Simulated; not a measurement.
**What a change does: single-point calculation on Ba₄Sb₂O**

System: Ba₄Sb₂O (I4/mmm, 7 atoms in the cell).
Method of the first run: DFT, PBE, plane waves, PAW, no spin polarisation.

The structure derives from an entry of the Crystallography Open Database. The geometry comes from this level: r2SCAN (a point of a series of volumes). Text and figures count atoms from 1; the logs count them from 0 in places.

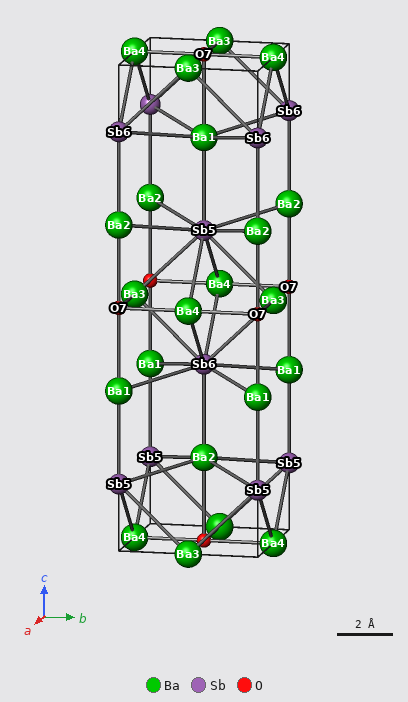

The structure as given in the input (ball-and-stick view of the cell 2 times as large as that of the calculation, set on its symmetry axes, seen slightly off an axis; atoms are numbered from 1 in the order of the input). An atom can appear more than once, as a periodic image.

### Input, the first run
```yaml
crystal:
  lattice:
    - [-2.6014881732, 2.6014881732, 9.0621477576]
    - [2.6014881732, -2.6014881732, 9.0621477576]
    - [2.6014881732, 2.6014881732, -9.0621477576]
  atoms:
    - { symbol: Ba, position: [0.3292153435, 0.3292153435, 0.0] }
    - { symbol: Ba, position: [0.6707846565, 0.6707846565, 0.0] }
    - { symbol: Ba, position: [0.5, 0.0, 0.5] }
    - { symbol: Ba, position: [0.0, 0.5, 0.5] }
    - { symbol: Sb, position: [0.1375769074, 0.1375769074, 0.0] }
    - { symbol: Sb, position: [0.8624230926, 0.8624230926, 0.0] }
    - { symbol: O, position: [0.5, 0.5, 0.0] }
kpoints:
  mp_grid: { grid: [4, 4, 4] }
hamiltonian:
  xc: pbe
scf:
  occupations: { method: fermi_dirac, width: 0.02 }
  n_extra_bands: 5
output:
  forces: true
  stress: true
  eigenvalues: true
basis:
  ecutwfc: 260
```

Command:
```bash
dft run input.yaml --threads 2 --pin off --max-ram 3686MiB --backend cpu --events-out ev --progress --plain --runs-dir out
```

Hardware: 2 threads of Arm Neoverse V2, 24 GiB of memory available, shared host.

### Output, shortened to warnings, some set-up lines, iterations and results (the first run)
```
Warning: basis.ecutwfc = 260 eV is below the records' recommended 420 eV, and the density's cutoff is lower with it unless basis.ecutrho_ratio is high enough to keep the records' density cutoff: compare with a run at a higher cutoff
Basis set: ecut = 260 eV, 2315 PW (Γ), FFT grids on a1+a3, a2+a3, a3, exchange–correlation on 60×60×108 points (8 copies of the dense FFT grid, shifted against one another)
Symmetry: 16 space group operations
k-points: 13 of 64
Initial density: superposition of atomic densities (neutral atoms: chi_scale 0, normalization atom), corrected by the library's trained network
[...]
SCF iter   1: F=—  HF=-37339.721421 eV  |F-HF|=—  |Δ(HF+E_count)|=         —  Δρ=1.48e-2  dr2=2.22e-1  ethr=1.77e-3  ⟨swp⟩=12.6  Hψ=3015  notcnv=0
SCF iter   2: F=—  HF=-37339.682502 eV  |F-HF|=—  |Δ(HF+E_count)|=   3.89e-2  Δρ=6.10e-3  dr2=6.87e-2  ethr=2.93e-4  ⟨swp⟩=2.6  Hψ=1037  notcnv=0  defer=8
SCF iter   3: F=—  HF=-37339.675353 eV  |F-HF|=—  |Δ(HF+E_count)|=   7.15e-3  Δρ=3.22e-3  dr2=4.95e-3  ethr=9.03e-5  ⟨swp⟩=2.3  Hψ=887  notcnv=0  defer=11
SCF iter   4: F=—  HF=-37339.677941 eV  |F-HF|=—  |Δ(HF+E_count)|=   2.59e-3  Δρ=6.57e-4  dr2=2.68e-4  ethr=6.52e-6  ⟨swp⟩=2.0  Hψ=1165  notcnv=0  defer=11
SCF iter   5: F=—  HF=-37339.678204 eV  |F-HF|=—  |Δ(HF+E_count)|=   2.63e-4  Δρ=8.30e-5  dr2=1.84e-5  ethr=3.53e-7  ⟨swp⟩=2.2  Hψ=857  notcnv=0  defer=11
SCF iter   6: F=—  HF=-37339.678236 eV  |F-HF|=—  |Δ(HF+E_count)|=   3.17e-5  Δρ=2.64e-5  dr2=2.69e-6  ethr=2.42e-8  ⟨swp⟩=2.0  Hψ=860  notcnv=0  defer=11
SCF iter   7: F=—  HF=-37339.678237 eV  |F-HF|=—  |Δ(HF+E_count)|=   1.62e-6  Δρ=6.85e-6  dr2=1.98e-7  ethr=3.54e-9  ⟨swp⟩=3.0  Hψ=1000  notcnv=0  defer=11
SCF iter   8: F=-37339.678237 eV  HF=-37339.678237 eV  |F-HF|=1.54e-8  |Δ(HF+E_count)|=   9.02e-8  Δρ=2.35e-6  dr2=3.20e-8  ethr=1.32e-10  ⟨swp⟩=10.1  Hψ=2005  notcnv=0
SCF 1 converged in 8 iterations: F = -37339.678237 eV  dr2 = 3.20e-8
SCF converged after 8 iterations
Free energy (F): -37339.678237 eV
Harris-Foulkes:  -37339.678237 eV  (|F-HF|=1.54e-8)
Internal energy: -37339.678237 eV  (E = F + TS)
E sigma→0 (E₀):  -37339.678237 eV
Entropy (-TS):   -0.000000 eV (-0.000 meV/atom)
Fermi energy:    8.596176 eV
--- Per-component energies (eV) ---
  E_band       = -542.863524
  E_kinetic    = 1283.348038
  E_local      = -5408.273737  (includes V_loc(G=0)·N_el)
  E_nonlocal   = 989.729697
  E_hartree    = 2300.945155
  E_xc         = -1030.161623
  E_vxc        = -838.719707  (∫ρ·V_xc dr)
  E_paw        = -30211.352863  (= ΣΔE_a)
  E_vpaw       = -1170.854138  (= ΣTr[D̂ρ^β])
  E_aug_tail   = 0.012827  (compensation charges beyond the density's cutoff)
  E_ewald      = -5263.925732
  E_smearing   = -0.000000  (= −TS)
  E_closure    = 0.000000  (closes the sum)
  Σ components = -37339.678237   (vs F -37339.678237, Δ=0.00e0)
--- Forces (eV/Å), atoms counted from 1 ---
  atom   1  Ba     0.00000000     0.00000000    -0.07691582
  atom   2  Ba     0.00000000     0.00000000     0.07691582
  atom   3  Ba     0.00000000     0.00000000    -0.00000000
  atom   4  Ba     0.00000000     0.00000000     0.00000000
  atom   5  Sb    -0.00000000     0.00000000     0.08150650
  atom   6  Sb     0.00000000     0.00000000    -0.08150650
  atom   7  O      0.00000000     0.00000000    -0.00000000
  max |Σ_I F_I| component: 1.39e-17 eV/Å
--- Stress (GPa, compression-positive) ---
        2.225168       0.000000       0.000000
        0.000000       2.225168       0.000000
        0.000000      -0.000000       1.808218
  P = ⅓ Tr σ = 2.0862 GPa (20.862 kbar)
```

For the second run the input was changed thus:
```diff
-    - [-2.6014881732, 2.6014881732, 9.0621477576]
-    - [2.6014881732, -2.6014881732, 9.0621477576]
-    - [2.6014881732, 2.6014881732, -9.0621477576]
+    - [-2.5648426134, 2.5648426134, 8.93449487]
+    - [2.5648426134, -2.5648426134, 8.93449487]
+    - [2.5648426134, 2.5648426134, -8.93449487]
```

How does the second run compare with the first run?

With the same functional and potentials, the second run lies 29.4 meV per atom higher. The gap on the mesh goes from 0.57 to 0.48 eV. The pressure goes from 2.09 to 3.96 GPa. The largest force goes from 0.082 to 0.112 eV/Å. The volume per atom goes from 35.05 to 33.59 Å³. The cell is scaled evenly with the atoms at fixed fractional positions, so −ΔP/Δ ln V estimates the bulk modulus midway between the two volumes: about 44 GPa. The SCF takes 7 iterations against 8. The plane waves at Γ go from 2315 to 2251.

### Output, shortened to warnings, some set-up lines, iterations and results (the second run)
```
Warning: basis.ecutwfc = 260 eV is below the records' recommended 420 eV, and the density's cutoff is lower with it unless basis.ecutrho_ratio is high enough to keep the records' density cutoff: compare with a run at a higher cutoff
Basis set: ecut = 260 eV, 2251 PW (Γ), FFT grids on a1+a3, a2+a3, a3, exchange–correlation on 54×54×108 points (8 copies of the dense FFT grid, shifted against one another)
Symmetry: 16 space group operations
k-points: 13 of 64
Initial density: superposition of atomic densities (neutral atoms: chi_scale 0, normalization atom), corrected by the library's trained network
[...]
SCF iter   1: F=—  HF=-37339.511998 eV  |F-HF|=—  |Δ(HF+E_count)|=         —  Δρ=1.49e-2  dr2=2.06e-1  ethr=1.77e-3  ⟨swp⟩=11.9  Hψ=2986  notcnv=0
SCF iter   2: F=—  HF=-37339.474628 eV  |F-HF|=—  |Δ(HF+E_count)|=   3.74e-2  Δρ=5.96e-3  dr2=5.70e-2  ethr=2.71e-4  ⟨swp⟩=2.5  Hψ=1036  notcnv=0  defer=7
SCF iter   3: F=—  HF=-37339.469718 eV  |F-HF|=—  |Δ(HF+E_count)|=   4.91e-3  Δρ=3.18e-3  dr2=4.58e-3  ethr=7.50e-5  ⟨swp⟩=2.3  Hψ=909  notcnv=0  defer=11
SCF iter   4: F=—  HF=-37339.472076 eV  |F-HF|=—  |Δ(HF+E_count)|=   2.36e-3  Δρ=7.37e-4  dr2=3.06e-4  ethr=6.03e-6  ⟨swp⟩=2.0  Hψ=1009  notcnv=0  defer=11
SCF iter   5: F=—  HF=-37339.472343 eV  |F-HF|=—  |Δ(HF+E_count)|=   2.66e-4  Δρ=9.58e-5  dr2=1.31e-5  ethr=4.02e-7  ⟨swp⟩=2.0  Hψ=849  notcnv=0  defer=11
SCF iter   6: F=—  HF=-37339.472337 eV  |F-HF|=—  |Δ(HF+E_count)|=   5.59e-6  Δρ=2.26e-5  dr2=2.18e-6  ethr=1.72e-8  ⟨swp⟩=2.0  Hψ=860  notcnv=0  defer=11
SCF iter   7: F=-37339.472338 eV  HF=-37339.472338 eV  |F-HF|=6.69e-8  |Δ(HF+E_count)|=   1.02e-6  Δρ=5.03e-6  dr2=9.18e-8  ethr=1.32e-10  ⟨swp⟩=8.2  Hψ=2804  notcnv=0
SCF 1 converged in 7 iterations: F = -37339.472338 eV  dr2 = 9.18e-8
SCF converged after 7 iterations
Free energy (F): -37339.472338 eV
Harris-Foulkes:  -37339.472338 eV  (|F-HF|=6.69e-8)
Internal energy: -37339.472338 eV  (E = F + TS)
E sigma→0 (E₀):  -37339.472338 eV
Entropy (-TS):   -0.000000 eV (-0.000 meV/atom)
Fermi energy:    9.053051 eV
--- Per-component energies (eV) ---
  E_band       = -505.558926
  E_kinetic    = 1288.056381
  E_local      = -5298.568405  (includes V_loc(G=0)·N_el)
  E_nonlocal   = 990.329560
  E_hartree    = 2263.565766
  E_xc         = -1032.000675
  E_vxc        = -841.230279  (∫ρ·V_xc dr)
  E_paw        = -30211.733034  (= ΣΔE_a)
  E_vpaw       = -1171.294553  (= ΣTr[D̂ρ^β])
  E_aug_tail   = 0.012901  (compensation charges beyond the density's cutoff)
  E_ewald      = -5339.134833
  E_smearing   = -0.000000  (= −TS)
  E_closure    = -0.000000  (closes the sum)
  Σ components = -37339.472338   (vs F -37339.472338, Δ=0.00e0)
--- Forces (eV/Å), atoms counted from 1 ---
  atom   1  Ba     0.00000000    -0.00000000    -0.06943726
  atom   2  Ba     0.00000000    -0.00000000     0.06943726
  atom   3  Ba     0.00000000     0.00000000     0.00000000
  atom   4  Ba     0.00000000     0.00000000     0.00000000
  atom   5  Sb     0.00000000    -0.00000000     0.11197839
  atom   6  Sb     0.00000000    -0.00000000    -0.11197839
  atom   7  O      0.00000000     0.00000000     0.00000000
  max |Σ_I F_I| component: 1.36e-18 eV/Å
--- Stress (GPa, compression-positive) ---
        4.157584       0.000000      -0.000000
        0.000000       4.157584      -0.000000
        0.000000       0.000000       3.565308
  P = ⅓ Tr σ = 3.9602 GPa (39.602 kbar)
```

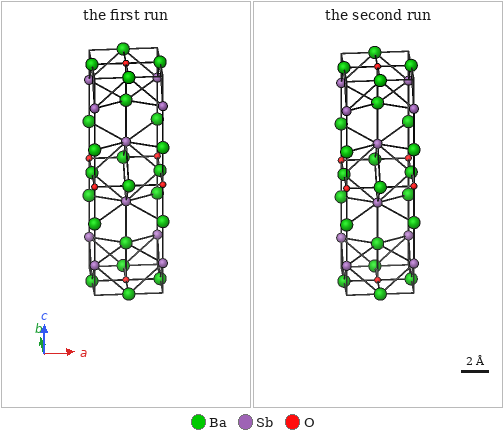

The two input geometries at one scale (ball-and-stick view of the cell 2 times as large as that of the calculation, set on its symmetry axes, seen at an oblique angle). The atoms keep their places relative to the cell (all moves are under 0.005 Å). The drawn cell changes as follows: a = b 5.203 → 5.130 Å (−1.4 %), c 18.124 → 17.869 Å (−1.4 %); the volume changes by −4.2 %. Among the contacts that change: Ba–Sb 3.728 → 3.675 Å, Ba–Sb 3.603 → 3.553 Å, Ba–Sb 3.473 → 3.424 Å, Ba–O 3.095 → 3.052 Å.

### The two runs side by side

| quantity | the first run | the second run |
| --- | --- | --- |
| outcome | converged | converged |
| free energy per atom (eV) | −5334.2397 | −5334.2103 |
| gap on the mesh (eV) | 0.57 | 0.48 |
| pressure (GPa) | 2.09 | 3.96 |
| volume per atom (Å³) | 35.05 | 33.59 |
| largest force (eV/Å) | 0.082 | 0.112 |
| SCF iterations | 8 | 7 |
| irreducible k-points | 13 | 13 |
| plane waves at Γ | 2315 | 2251 |
| wall time (shared host) | 3.2 s | 3 s |

For both runs: Warnings: the cutoff is below the recommended one.
